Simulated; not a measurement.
**AuCN: what changed settings do**

Aim: change settings of a sound input for AuCN at random, sound and unsound, see how each run ends, and step back from each failure until it runs.

Computed with an electronic-structure code (DFT PBE, scalar-relativistic, plane waves, PAW for the reference; the trials change it, as their inputs show, unless a step's input says otherwise).

11 further runs of the same task are left out: 1 that didn't finish, 10 set aside as unsound or not needed.

## Step 1: Starting point

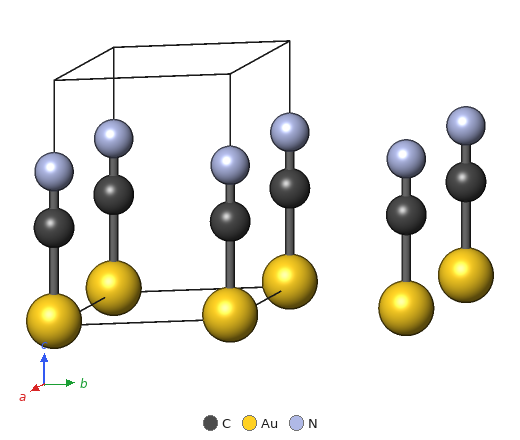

Start, viewed slightly off an axis; carbon dark grey, gold amber, nitrogen light blue. 1×2×1 cells are drawn. Atoms on the faces are drawn again on the opposite ones.

Coordinates:

```
C Au N
1.0
     3.66158    0.00000    0.00000
    -1.83079    3.17102    0.00000
     0.00000    0.00000    5.11346
C Au N
1 1 1
Cartesian
  0.0000 0.0000 2.0417
  0.0000 0.0000 0.0979
  0.0000 0.0000 3.2091
```

The structure comes from the Materials Project (structure only); it is used as listed.

## Step 2: The reference input

input.yaml reads:

```yaml
crystal:
  lattice:
    - [3.661579871, 0.0, 0.0]
    - [-1.8307899355, 3.1710211862, 0.0]
    - [0.0, 0.0, 5.113458]
  atoms:
    - { symbol: C, position: [0.0, 0.0, 0.39928] }
    - { symbol: Au, position: [0.0, 0.0, 0.019144] }
    - { symbol: "N", position: [0.0, 0.0, 0.627577] }
basis:
  ecutwfc: 420
kpoints:
  mp_grid: { grid: [6, 6, 4] }
hamiltonian:
  xc: pbe
scf:
  occupations: { method: gaussian, width: 0.1 }
output:
  forces: true
  stress: true
  eigenvalues: true
```

It was run beforehand and gave: -4594.4015 eV/atom at zero smearing, pressure -0.92 GPa, largest force 0.195 eV/Å, gap on the mesh 1.85 eV, in 7 SCF cycles and 4.3 s.

The inputs are trials, many of them unsound on purpose. Their numbers show the effect of the settings and aren't properties of the material. Energies are extrapolated to zero smearing. Many trials also carry a cap on SCF cycles, which stays when other changes are undone.

## Step 3: Trial 1

Changes to input.yaml since step 2:

```diff
@@ -10,5 +10,6 @@
 basis:
-  ecutwfc: 420
+  ecutwfc: "23 Ha"
+  ecutrho_ratio: 3
 kpoints:
-  mp_grid: { grid: [6, 6, 4] }
+  mp_grid: { kspacing: 0.72 }
 hamiltonian:
```

The run is started by

```console
> dft run input.yaml --threads 1 --pin off --max-ram 1331MiB --backend cpu --events-out ev --progress --plain --runs-dir out
```

Standard output (excerpt; [...] marks lines left out):

```text
settings of this run that can trade accuracy for cost: basis.ecutrho_ratio < 4. Do not mix this run's numbers with those of runs without the same settings; the input reference describes each key
Warning: RAYON_NUM_THREADS=1 ignored (pool sized by the plan → 1); use --threads N
[...]
Pseudopotentials: kind: paw
Pseudopotential: C, paw, valence charge 4, recommended cutoff 420 eV (normal), C.paw
Pseudopotential: Au, paw, valence charge 19, recommended cutoff 420 eV (normal), Au.paw
Pseudopotential: N, paw, valence charge 5, recommended cutoff 420 eV (normal), N.paw
Functional definition: PBE
[...]
Crystal: 3 atoms, lattice volume = 59.372 Å³
Basis set: ecut = 625.861883657724 eV, 2103 PW (Γ), exchange–correlation on 60×60×80 points (8 copies of the dense FFT grid, shifted against one another)
Bands: 18, of which v1, the nominal top of the filled ones, is band 14 counted from 1 (13 counted from 0)
Symmetry: 12 space group operations
Space group: P6mm (ITA 183), of the structure as read, at distance tolerance 3.9e-5 Å
k-points: 6 of 18
[...]
SCF iter   1: F=—  HF=-13783.152363 eV  |F-HF|=—  |Δ(HF+E_count)|=         —  Δρ=4.80e-3  dr2=9.85e-3  ethr=1.77e-3  ⟨swp⟩=5.5  Hψ=529  notcnv=0
[...]
SCF iter   8: F=-13783.155583 eV  HF=-13783.155583 eV  |F-HF|=9.27e-9  |Δ(HF+E_count)|=   9.42e-8  Δρ=2.91e-6  dr2=5.68e-9  ethr=3.57e-10  ⟨swp⟩=5.3  Hψ=469  notcnv=0
[...]
SCF converged after 8 iterations
Free energy (F): -13783.155583 eV
[...]
E sigma→0 (E₀):  -13783.155583 eV
Fermi energy:    5.762003 eV
[...]
--- Forces (eV/Å), atoms counted from 1 ---
  atom   1  C     -0.00000000     0.00000000     0.78976068
  atom   2  Au    -0.00000000     0.00000000     0.12106744
  atom   3  N      0.00000000    -0.00000000    -0.91080866
[...]
--- Stress (GPa, compression-positive) ---
       -0.798596       0.000000       0.000000
        0.000000      -0.798596       0.000000
       -0.000000       0.000000      -1.460050
  P = ⅓ Tr σ = -1.0191 GPa (-10.191 kbar)
--- Band table (eV; the first three rows and the last of 6) ---
  k-point 0: bands = ["-99.7315", "-51.6110", "-50.9469", "-50.9469", "-12.9941", "-3.2909", "-2.2386", "1.3115", "1.4340", "1.4340", "1.6316", "1.6316", "2.2259", "2.2259", "10.7484", "11.0918", "11.0918", "12.4957"]
[...]
settings of this run that can trade accuracy for cost: basis.ecutrho_ratio < 4. Do not mix this run's numbers with those of runs without the same settings; the input reference describes each key
```

It took 2.6 s on 1 thread of an x86-64 CPU, shared host; peak memory 0.33 GiB.

The run converges in 8 SCF iterations on 6 irreducible k-points: energy 16.3 meV per atom above the reference, pressure -1.02 GPa, largest force 0.911 eV/Å, gap between the k-points 2.97 eV.

## Step 4: Trial 2

Changes to input.yaml since step 2:

```diff
@@ -12,3 +12,3 @@
 kpoints:
-  mp_grid: { grid: [6, 6, 4] }
+  mp_grid: { grid: [3, 3, 2], shift: [0.5, 0.5, 0] }
 hamiltonian:
@@ -16,3 +16,6 @@
 scf:
-  occupations: { method: gaussian, width: 0.1 }
+  occupations: { method: cold, width: 0.033 }
+  algorithm: direct_min
+  max_iter: 80
+  convergence: { dr2_threshold: "1e-4 eV" }
 output:
```

The run is started by

```console
> dft run input.yaml --threads 1 --pin off --max-ram 1331MiB --backend cpu --events-out ev --progress --plain --runs-dir out
```

Standard output (excerpt; [...] marks lines left out):

```text
Warning: crystal.symmetry: narrowed to the stabiliser of the k-point mesh — unitary ops 12 → 4; excluded 8 operations that carry a point of the 3×3×2 mesh (shift [0.5, 0.5, 0]) off the mesh (the run samples exactly the mesh kpoints.mp_grid names, as under crystal.symmetry.detect: false, [...]
Warning: scf.convergence.dr2_threshold = 1e-4 eV is looser than this run's default, which is 1e-7 eV or tighter. The error in the forces grows as the threshold's square root, so leave the key out unless less accurate forces are enough
Warning: output.stress: scf.convergence.dr2_threshold = 1e-4 eV is looser than the 3e-10 eV advised for a printed stress (1e-10 eV for each atom of the cell: 3). What an SCF threshold leaves in a stress goes as its square root, and in the free energy as the threshold itself, and one [...]
Warning: RAYON_NUM_THREADS=1 ignored (pool sized by the plan → 1); use --threads N
[...]
Pseudopotentials: kind: paw
Pseudopotential: C, paw, valence charge 4, recommended cutoff 420 eV (normal), C.paw
Pseudopotential: Au, paw, valence charge 19, recommended cutoff 420 eV (normal), Au.paw
Pseudopotential: N, paw, valence charge 5, recommended cutoff 420 eV (normal), N.paw
Functional definition: PBE
[...]
Crystal: 3 atoms, lattice volume = 59.372 Å³
[...]
SCF iter   6: F=-13783.054894 eV  HF=-13783.054895 eV  |F-HF|=2.80e-7  |Δ(HF+E_count)|=   3.58e-7  S|Δr|=    0.00e0  Δρ=2.15e-5  dr2=3.53e-7  ethr=7.22e-9  ⟨swp⟩=3.0  Hψ=321  notcnv=0
[...]
SCF converged after 6 iterations
Stability not checked: this state was not tested for a lower state beside it, because cold or Methfessel-Paxton smearing, or corrected tetrahedra, fill the levels in a way that the test cannot read (fill_not_monotonic; see scf.lower_state_search)
Free energy (F): -13783.054894 eV
[...]
E sigma→0 (E₀):  -13783.054894 eV
Fermi energy:    5.229930 eV
Step filling:    the computed levels leave a gap of 1.8750 eV = 56.8 smearing widths at the electron count; against every level under it full and every level over it empty, smearing changes F+E_penalty+E_count by +0.00e0 meV and its σ→0 estimate by +0.00e0 meV
[...]
--- Forces (eV/Å), atoms counted from 1 ---
  atom   1  C      0.00000000     0.00000000     0.74884509
  atom   2  Au     0.00000000    -0.00000000     0.11816514
  atom   3  N      0.00000000     0.00000000    -0.86802773
[...]
--- Stress (GPa, compression-positive) ---
        1.021025      -0.861050       0.000000
       -0.861050       0.026770       0.000000
        0.000000       0.000000      -1.020370
  P = ⅓ Tr σ = 0.0091 GPa (0.091 kbar)
--- Band table (eV; the first three rows and the last of 8) ---
  k-point 0: bands = ["-99.6308", "-51.5190", "-50.8714", "-50.8419", "-12.9042", "-3.1804", "-1.9995", "0.7130", "1.2417", "1.3563", "1.5745", "2.2093", "2.3263", "3.0482", "10.1883", "10.5198", "10.8604", "13.2697"]
[...]
```

Run time: 3.2 s. Hardware: 1 thread of an x86-64 CPU, shared host; peak memory 0.31 GiB.

The run converges in 6 SCF iterations on 8 irreducible k-points: energy 49.9 meV per atom above the reference, pressure 0.01 GPa, largest force 0.868 eV/Å, gap between the k-points 1.87 eV. It warns that the SCF threshold is loose for the forces; that the mesh lowers the symmetry; that the typed SCF threshold is loose for the stress.

## Step 5: Trial 3

Changes to input.yaml since step 2:

```diff
@@ -10,3 +10,3 @@
 basis:
-  ecutwfc: 420
+  ecutwfc: "14 Ha"
 kpoints:
@@ -14,5 +14,7 @@
 hamiltonian:
-  xc: pbe
+  xc: pbesol
 scf:
   occupations: { method: gaussian, width: 0.1 }
+  mixing: { algorithm: broyden, beta: 0.2 }
+  max_iter: 98
 output:
```

The run is started by

```console
> dft run input.yaml --threads 1 --pin off --max-ram 1331MiB --backend cpu --events-out ev --progress --plain --runs-dir out
```

Standard output (excerpt; [...] marks lines left out):

```text
Warning: basis.ecutwfc = 380.959407443832 eV is below the records' recommended 420 eV, and the density's cutoff is lower with it unless basis.ecutrho_ratio is high enough to keep the records' density cutoff: compare with a run at a higher cutoff
Warning: RAYON_NUM_THREADS=1 ignored (pool sized by the plan → 1); use --threads N
[...]
Pseudopotentials: kind: paw
Pseudopotential: C, paw, valence charge 4, recommended cutoff 420 eV (normal), C.paw
Pseudopotential: Au, paw, valence charge 19, recommended cutoff 420 eV (normal), Au.paw
Pseudopotential: N, paw, valence charge 5, recommended cutoff 420 eV (normal), N.paw
Functional definition: PBEsol
[...]
Crystal: 3 atoms, lattice volume = 59.372 Å³
Basis set: ecut = 380.959407443832 eV, 983 PW (Γ), exchange–correlation on 48×48×72 points (8 copies of the dense FFT grid, shifted against one another)
Bands: 18, of which v1, the nominal top of the filled ones, is band 14 counted from 1 (13 counted from 0)
Symmetry: 12 space group operations
[...]
SCF converged after 10 iterations
Stability not checked: this state was not tested for a lower state beside it, because the mixer in use, unlike msr1, does not test its closes by its own steps (another_mixer; see scf.mixing.algorithm and scf.lower_state_search)
Free energy (F): -13630.879501 eV
[...]
E sigma→0 (E₀):  -13630.879501 eV
Fermi energy:    5.035716 eV
[...]
--- Forces (eV/Å), atoms counted from 1 ---
  atom   1  C      0.00000000     0.00000000    -0.11530164
  atom   2  Au     0.00000000    -0.00000000     0.00918624
  atom   3  N     -0.00000000     0.00000000     0.10640766
[...]
--- Stress (GPa, compression-positive) ---
       -1.209984      -0.000000       0.000000
       -0.000000      -1.209984      -0.000000
        0.000000      -0.000000      -8.406416
  P = ⅓ Tr σ = -3.6088 GPa (-36.088 kbar)
--- Band table (eV; the first three rows and the last of 21) ---
  k-point 0: bands = ["-99.9116", "-51.7592", "-51.0751", "-51.0751", "-13.0760", "-3.4406", "-2.2945", "1.1421", "1.3031", "1.3031", "1.5036", "1.5036", "2.1131", "2.1131", "10.5770", "10.9995", "10.9995", "12.2772"]
[...]
```

Run time: 3.7 s. Hardware: 1 thread of an x86-64 CPU, shared host; peak memory 0.32 GiB.

The run converges in 10 SCF iterations on 21 irreducible k-points: pressure -3.61 GPa, largest force 0.115 eV/Å, gap between the k-points 1.78 eV. It warns that the cutoff lies under the recommended one.

(Part 1 of 2 ends here.)
